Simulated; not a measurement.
# Geometry relaxation, with input and output: Mo

System: Mo (Im-3m, 1 atom in the cell).
Method: DFT, r2SCAN, plane waves, PAW.

The structure derives from a Materials Project entry. The run did not end well.

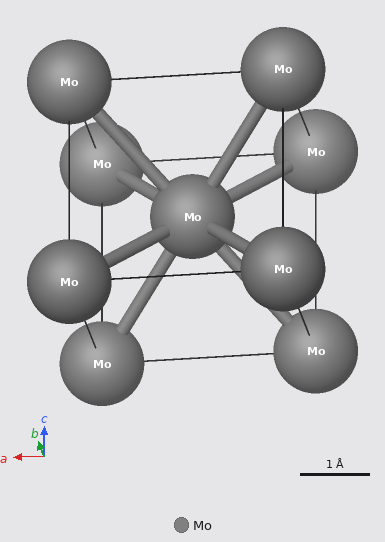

Figure 1. The input geometry (ball-and-stick view of the cell 2 times as large as that of the calculation, set on its symmetry axes, seen at an oblique angle). Near neighbours in the crystal (not all of them lie inside the picture): Mo has 8 Mo at 2.74 Å.

### What the run reported

```json
{"quantity": "outcome", "value": "stopped at the time limit"}
{"quantity": "space group (tolerance 0.01 Å)", "value": "Im-3m (229)"}
{"quantity": "final cell", "value": "a = 2.731 Å, b = 2.726 Å, c = 2.732 Å, α = 109.43°, β = 109.53°, γ = 109.46°"}
{"quantity": "hardware", "value": "8 threads of AMD EPYC (Zen 3), 32 GiB of memory available, shared host"}
{"quantity": "wall time", "value": "45 s (CPU time 5.3 min)"}
{"quantity": "peak memory", "value": "1.1 GiB"}
```

This input holds a deliberate fault: a mesh that breaks the symmetry (`kpoints.mp_grid.grid`). The mesh lacks the symmetry of the lattice, so spurious forces and shear stress can appear. The run was cut off by its time limit, so the output is incomplete. Warnings of the run: the k-point mesh lowers the symmetry that the run can use.

### Input file
```yaml
crystal:
  lattice:
    - [-1.58380897, 1.58380897, 1.58380897]
    - [1.58380897, -1.58380897, 1.58380897]
    - [1.58380897, 1.58380897, -1.58380897]
  atoms:
    - { symbol: Mo, position: [0.0, 0.0, 0.0] }
basis:
  ecutwfc: 500
kpoints:
  mp_grid: { grid: [18, 17, 19] }
hamiltonian:
  xc: r2scan
scf:
  occupations: { method: gaussian, width: 0.1 }
  max_iter: 75
output:
  forces: true
  eigenvalues: true
  stress: true
relax:
  adjacent_minimum: "off"
  f_tol: 0.005
  max_steps: 80
  cell: { stress_tol: 0.05 }
```

Command:
```bash
dft run input.yaml --threads 8 --pin off --max-ram 20480MiB --backend cpu --events-out ev --progress --plain --runs-dir out
```

### The program's output
```
Warning: crystal.symmetry: narrowed to the stabiliser of the k-point mesh — unitary ops 48 → 2; excluded 46 operations that carry a point of the 18×17×19 mesh (shift [0, 0, 0]) off the mesh (the run samples exactly the mesh kpoints.mp_grid names, as under crystal.symmetry.detect: false, and its converged state has the mesh's symmetry, not the crystal's; ε∞, the Born charges and the force constants of a linear response (`dielectric:` by the response, `phonons.method: dfpt`) are averaged over those of the crystal's operations that the state keeps within a tolerance, where `mesh_tensors`, `unaveraged_element` or `gamma_mean_max_change_ev_ang2` stands beside them; a row that `dielectric.field_direction` solves alone is averaged likewise, with nothing beside; a Γ-centred mesh of equal divisions is mapped onto itself by every operation and keeps the whole group, as does a half-shifted one under kpoints.further_shifts: images)
The last accepted step is kept in [file] (removed where the run ends without a failure and the disk answers)
Engine: dft, x86_64-unknown-linux-gnu
Pseudopotentials: kind: paw
Pseudopotential: Mo, paw, valence charge 14, recommended cutoff 500 eV (meta_gga), Mo.paw
Functional definition: r2SCAN
  parameter k0 = 0.174
  parameter k1 = 0.065
  parameter a1 = 4.9479
  exchange = r2scan_x(k0 = k0, k1 = k1, a1 = a1)
  correlation = r2scan_c
Crystal: 1 atoms, lattice volume = 15.892 Å³
Basis set: ecut = 500 eV, 381 PW (Γ), exchange–correlation on 96×96×96 points (64 copies of the dense FFT grid, shifted against one another)
Bands: 11, of which v1, the nominal top of the filled ones, is band 7 counted from 1 (6 counted from 0)
Symmetry: 2 space group operations
k-points: 2908 of 5814
Non-local potential: Mo, projectors of the file, l = 0: 3, l = 1: 2, l = 2: 2, l = 3: 1
PAW form: soft (Blöchl's): semilocal exchange-correlation on the pseudo side does not see the compensation charge
PAW frozen core: Mo, regenerated for the run's functional (the file was generated under x = pbe(κ = 0.804, μ = 0.2195149727645171), c = pbe(β = 0.06672455060314922))
PAW one-centre angular grid: Mo, 590 points (default); XC on 160 Gauss nodes
Initial density: superposition of atomic densities (neutral atoms: chi_scale 0, normalization atom), corrected by the library's trained network
Initial wavefunctions: pseudopotential atomic-orbital guess
Functional: x = r2scan, c = r2scan; τ floored in thin density (d = 2e-4 eV/Å³)
SCF iter   1: F=—  HF=-4967.594874 eV  |F-HF|=—  |Δ(HF+E_count)|=         —  Δρ=9.76e-3  dr2=1.22e-2  dr2_τ=2.02e-2  ethr=1.77e-3  ⟨swp⟩=5.0  Hψ=196433  notcnv=0
preconditioner: auto → none  [metal: Δε(μ)=0.001 eV  Ē_g=8.649 eV  σ=0.100 eV  W_gap=0.01  n_scr=0 (ndim 8)  ℏωp=22.8 eV  f_vac=0.000  D(μ)=0.58/eV (n_scr^D=0)]
SCF iter   2: F=—  HF=-4967.593950 eV  |F-HF|=—  |Δ(HF+E_count)|=   9.24e-4  Δρ=3.18e-3  dr2=2.99e-4  dr2_τ=5.07e-4  ethr=8.69e-5  ⟨swp⟩=2.8  Hψ=80050  notcnv=0
SCF iter   3: F=—  HF=-4967.594207 eV  |F-HF|=—  |Δ(HF+E_count)|=   2.56e-4  Δρ=1.47e-3  dr2=6.35e-5  dr2_τ=1.60e-5  ethr=2.14e-6  ⟨swp⟩=1.1  Hψ=32788  notcnv=0
SCF iter   4: F=—  HF=-4967.594280 eV  |F-HF|=—  |Δ(HF+E_count)|=   7.28e-5  Δρ=5.98e-5  dr2=2.31e-7  dr2_τ=4.94e-8  ethr=4.53e-7  ⟨swp⟩=3.0  Hψ=53360  notcnv=0
iter 5 did not close the SCF: its close was put off for the readings that it lacked (scf_convergence_deferred on its scf_iter line)
SCF iter   5: F=-4967.594280 eV  HF=-4967.594280 eV  |F-HF|=5.91e-10  |Δ(HF+E_count)|=   4.30e-8  Δρ=8.57e-6  dr2=5.87e-9  dr2_τ=1.48e-9  ethr=1.65e-9  ⟨swp⟩=2.0  Hψ=47397  notcnv=0
SCF iter   6: F=-4967.594280 eV  HF=-4967.594280 eV  |F-HF|=1.76e-10  |Δ(HF+E_count)|=   2.42e-9  Δρ=1.91e-6  dr2=3.81e-10  dr2_τ=1.11e-10  ethr=4.20e-11  ⟨swp⟩=2.0  Hψ=103039  notcnv=0
SCF 1 converged in 6 iterations: F = -4967.594280 eV  dr2 = 3.81e-10
  greatest PAW one-centre occupation: 0.997 electrons in one spin orbital (limit 2), on the Mo atom at site 0 (counted from 0), in its partial waves of l = 0
relax step   1: F+E_penalty+E_count = -4967.59427963 eV  Δ(F+E_penalty+E_count) = +0.000e0 eV  max|allowed force component| = 0.000e0 eV/Å  Δτ_max = 0.0000 Å  P = -4.191 GPa  Ω = 15.892 Å³  (6 SCF iters, dr2 threshold 1.00e-7 eV, accepted)
Crystal: 1 atoms, lattice volume = 15.110 Å³
Initial density: handed on by an earlier stage of this run
Initial wavefunctions: those handed on with the density
iter 1 solved again at ethr=1.63e-6 eV; its pass at ethr=3.10e-3 eV (dr2=2.28e-4 eV) is discarded
SCF iter   1: F=—  HF=-4967.527031 eV  |F-HF|=—  |Δ(HF+E_count)|=         —  Δρ=2.24e-3  dr2=2.10e-4  dr2_τ=4.59e-2  ethr=1.63e-6  ⟨swp⟩=2.3  Hψ=260880  notcnv=0
preconditioner: auto → none  [metal: Δε(μ)=0.001 eV  Ē_g=9.103 eV  σ=0.100 eV  W_gap=0.01  n_scr=0 (ndim 8)  ℏωp=23.4 eV  f_vac=0.000  D(μ)=0.55/eV (n_scr^D=0)]
SCF iter   2: F=—  HF=-4967.581619 eV  |F-HF|=—  |Δ(HF+E_count)|=   5.46e-2  Δρ=1.77e-3  dr2=1.44e-4  dr2_τ=4.15e-5  ethr=1.50e-6  ⟨swp⟩=2.8  Hψ=67401  notcnv=0
SCF iter   3: F=—  HF=-4967.581934 eV  |F-HF|=—  |Δ(HF+E_count)|=   3.15e-4  Δρ=4.12e-4  dr2=1.69e-5  dr2_τ=5.94e-6  ethr=1.03e-6  ⟨swp⟩=2.0  Hψ=49424  notcnv=0
SCF iter   4: F=—  HF=-4967.581940 eV  |F-HF|=—  |Δ(HF+E_count)|=   5.93e-6  Δρ=8.25e-5  dr2=6.12e-7  dr2_τ=7.83e-7  ethr=1.21e-7  ⟨swp⟩=2.0  Hψ=49948  notcnv=0
SCF iter   5: F=-4967.581942 eV  HF=-4967.581942 eV  |F-HF|=6.61e-8  |Δ(HF+E_count)|=   1.38e-6  Δρ=2.80e-5  dr2=4.24e-8  dr2_τ=1.53e-8  ethr=7.14e-10  ⟨swp⟩=5.8  Hψ=155702  notcnv=0
SCF 2 converged in 5 iterations: F = -4967.581942 eV  dr2 = 4.24e-8
relax step   2: F+E_penalty+E_count = -4967.58194163 eV  Δ(F+E_penalty+E_count) = +1.234e-2 eV  max|allowed force component| = 0.000e0 eV/Å  Δτ_max = 0.0000 Å  P = +10.048 GPa  Ω = 15.110 Å³  energy of the carried Pulay correction = +3.939e-4 eV  (5 SCF iters, dr2 threshold 1.00e-7 eV, rejected (line search))
Crystal: 1 atoms, lattice volume = 15.653 Å³
iter 1 solved again at ethr=8.56e-7 eV; its pass at ethr=3.10e-3 eV (dr2=1.20e-4 eV) is discarded
SCF iter   1: F=—  HF=-4967.565589 eV  |F-HF|=—  |Δ(HF+E_count)|=         —  Δρ=1.50e-3  dr2=1.37e-4  dr2_τ=2.32e-2  ethr=8.56e-7  ⟨swp⟩=2.4  Hψ=255508  notcnv=0
preconditioner: auto → none  [metal: Δε(μ)=0.001 eV  Ē_g=8.728 eV  σ=0.100 eV  W_gap=0.00  n_scr=0 (ndim 8)  ℏωp=23.0 eV  f_vac=0.000  D(μ)=0.58/eV (n_scr^D=0)]
SCF iter   2: F=—  HF=-4967.597672 eV  |F-HF|=—  |Δ(HF+E_count)|=   3.21e-2  Δρ=1.46e-3  dr2=1.29e-4  dr2_τ=3.59e-5  ethr=8.56e-7  ⟨swp⟩=2.6  Hψ=67231  notcnv=0
SCF iter   3: F=—  HF=-4967.597767 eV  |F-HF|=—  |Δ(HF+E_count)|=   9.49e-5  Δρ=5.84e-4  dr2=1.80e-5  dr2_τ=8.13e-6  ethr=8.56e-7  ⟨swp⟩=3.0  Hψ=52552  notcnv=0
SCF iter   4: F=—  HF=-4967.597801 eV  |F-HF|=—  |Δ(HF+E_count)|=   3.46e-5  Δρ=1.41e-4  dr2=3.08e-6  dr2_τ=4.02e-7  ethr=1.28e-7  ⟨swp⟩=2.0  Hψ=48834  notcnv=0
SCF iter   5: F=—  HF=-4967.597802 eV  |F-HF|=—  |Δ(HF+E_count)|=   1.35e-7  Δρ=7.74e-5  dr2=6.80e-7  dr2_τ=6.19e-8  ethr=2.20e-8  ⟨swp⟩=2.1  Hψ=50784  notcnv=0
SCF iter   6: F=—  HF=-4967.597801 eV  |F-HF|=—  |Δ(HF+E_count)|=   1.31e-7  Δρ=3.18e-5  dr2=9.27e-8  dr2_τ=1.04e-8  ethr=4.86e-9  ⟨swp⟩=2.5  Hψ=48020  notcnv=0
SCF iter   7: F=—  HF=-4967.597802 eV  |F-HF|=—  |Δ(HF+E_count)|=   2.16e-8  Δρ=4.08e-6  dr2=1.27e-9  dr2_τ=1.69e-10  ethr=6.62e-10  ⟨swp⟩=2.6  Hψ=50795  notcnv=0
SCF iter   8: F=—  HF=-4967.597802 eV  |F-HF|=—  |Δ(HF+E_count)|=  6.05e-10  Δρ=9.31e-7  dr2=6.41e-11  dr2_τ=9.08e-12  ethr=9.07e-12  ⟨swp⟩=2.2  Hψ=46014  notcnv=0
SCF iter   9: F=-4967.597802 eV  HF=-4967.597802 eV  |F-HF|=9.09e-13  |Δ(HF+E_count)|=  3.37e-11  Δρ=1.57e-7  dr2=2.08e-12  dr2_τ=2.83e-13  ethr=1.00e-12  ⟨swp⟩=5.8  Hψ=127393  notcnv=0
SCF 3 converged in 9 iterations: F = -4967.597802 eV  dr2 = 2.08e-12
relax step   3: F+E_penalty+E_count = -4967.59780150 eV  Δ(F+E_penalty+E_count) = -3.522e-3 eV  max|allowed force component| = 0.000e0 eV/Å  Δτ_max = 0.0000 Å  P = -0.214 GPa  Ω = 15.653 Å³  energy of the carried Pulay correction = +1.185e-4 eV  (9 SCF iters, accepted)
Crystal: 1 atoms, lattice volume = 15.642 Å³
iter 1 solved again at ethr=1.07e-8 eV; its pass at ethr=3.10e-3 eV (dr2=1.49e-6 eV) is discarded
SCF iter   1: F=—  HF=-4967.597777 eV  |F-HF|=—  |Δ(HF+E_count)|=         —  Δρ=1.73e-4  dr2=2.52e-6  dr2_τ=4.07e-5  ethr=1.07e-8  ⟨swp⟩=3.2  Hψ=242652  notcnv=0
preconditioner: auto → none  [metal: Δε(μ)=0.004 eV  Ē_g=8.766 eV  σ=0.100 eV  W_gap=0.02  n_scr=0 (ndim 8)  ℏωp=23.0 eV  f_vac=0.000  D(μ)=0.57/eV (n_scr^D=0)]
SCF iter   2: F=—  HF=-4967.597822 eV  |F-HF|=—  |Δ(HF+E_count)|=   4.51e-5  Δρ=1.01e-4  dr2=5.44e-7  dr2_τ=8.49e-8  ethr=1.07e-8  ⟨swp⟩=2.0  Hψ=52502  notcnv=0
SCF iter   3: F=—  HF=-4967.597823 eV  |F-HF|=—  |Δ(HF+E_count)|=   3.87e-7  Δρ=5.33e-5  dr2=1.39e-7  dr2_τ=1.64e-8  ethr=3.88e-9  ⟨swp⟩=1.4  Hψ=36550  notcnv=0
```

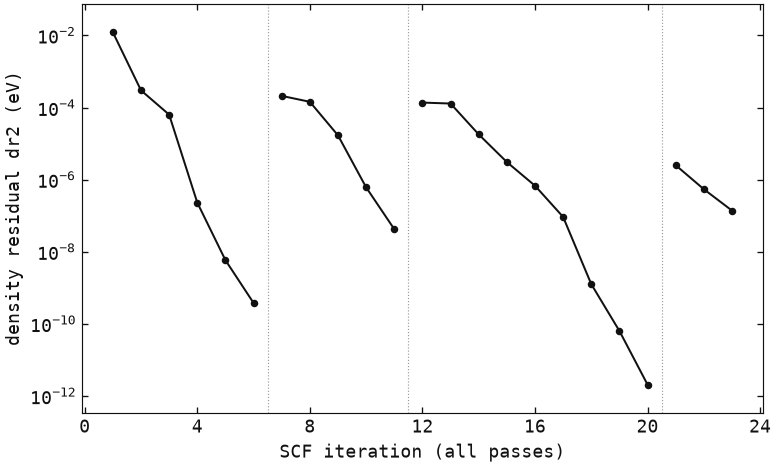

Figure 2. Convergence of the self-consistent field: density residual dr2 against the SCF iteration. Dotted lines part the SCF passes that the log prints in full.

### Trajectory as extended XYZ (Å, eV, eV/Å), 3 frames, from step=1 to step=3
```
1
Lattice="-1.5838 1.5838 1.5838 1.5838 -1.5838 1.5838 1.5838 1.5838 -1.5838" Properties=species:S:1:pos:R:3:forces:R:3 step=1 energy=-4967.59428 pressure_GPa=-4.19
Mo    0.0000    0.0000    0.0000    0.0000   0.0000   0.0000
1
Lattice="-1.5592 1.5571 1.5603 1.5531 -1.5550 1.5521 1.5630 1.5588 -1.5582" Properties=species:S:1:pos:R:3:forces:R:3 step=2 energy=-4967.58194 pressure_GPa=10.05 accepted=F
Mo    0.0000    0.0000    0.0000    0.0000   0.0000   0.0000
1
Lattice="-1.5770 1.5753 1.5777 1.5738 -1.5742 1.5734 1.5788 1.5760 -1.5766" Properties=species:S:1:pos:R:3:forces:R:3 step=3 energy=-4967.59780 pressure_GPa=-0.21
Mo    0.0000    0.0000    0.0000    0.0000   0.0000   0.0000
```
